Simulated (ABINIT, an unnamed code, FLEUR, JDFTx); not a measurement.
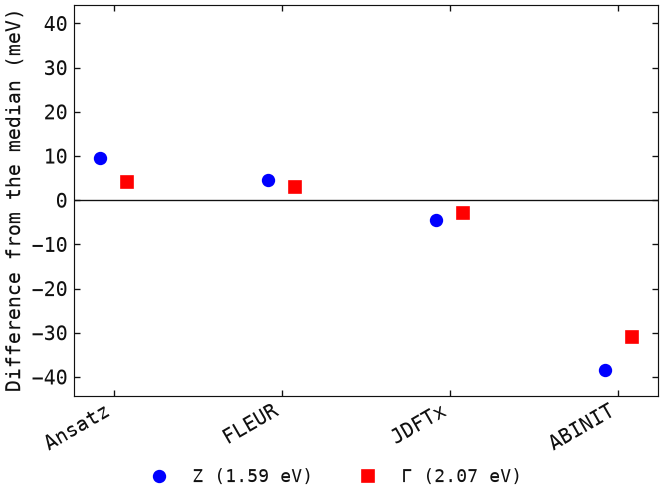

Lowest conduction level at each named k point, counted from the valence-band top at Γ, for SnO, space group P4/nmm, 4 atoms in the cell; a = 3.814 Å, c = 4.887 Å (tetragonal axes). Four programs ran LDA (no spin polarisation, no spin-orbit coupling) on the same cell and 7×7×6 k mesh. The plot shows each result less the median of the plane-wave and all-electron runs, which the legend gives. The smallest gap over all k points computed is less than these values: 0.21 eV in the unnamed code.

> How well do the programs agree?

The plane-wave and all-electron programs (unnamed code, ABINIT, FLEUR and JDFTx) agree within 49 meV at these points.

| program | kind | valence electrons | Z (eV) | Γ (eV) |
| --- | --- | --- | --- | --- |
| unnamed code | plane waves | 40 | 1.597 | 2.077 |
| FLEUR | all-electron | – | 1.592 | 2.076 |
| JDFTx | plane waves | 40 | 1.583 | 2.070 |
| ABINIT | plane waves | 40 | 1.549 | 2.042 |

Settings. Unnamed-code PAW, 420 eV cutoff, Fermi-Dirac smearing of 0.05 eV (unnamed code). all-electron, Fermi-Dirac smearing of 0.05 eV (FLEUR MaX-R8.1 (later development tree)). PseudoDojo-SR-LDA-0.4.1-standard with smoothed tails, 1143 eV cutoff, Gaussian smearing of 0.1 eV (JDFTx). JTH PAW LDA v2.0, 626 eV cutoff, Fermi-Dirac smearing of 0.05 eV (ABINIT).

LDA, GGA and most meta-GGA functionals understate gaps. The usual form of SnO is litharge (tetragonal). The unnamed code: the PAW data sets were made with another functional.

Wall times with 4 atoms in the input: LDA band structure in the unnamed code, 18 s on 2 threads. The hosts were shared, and the unnamed code was a development build.
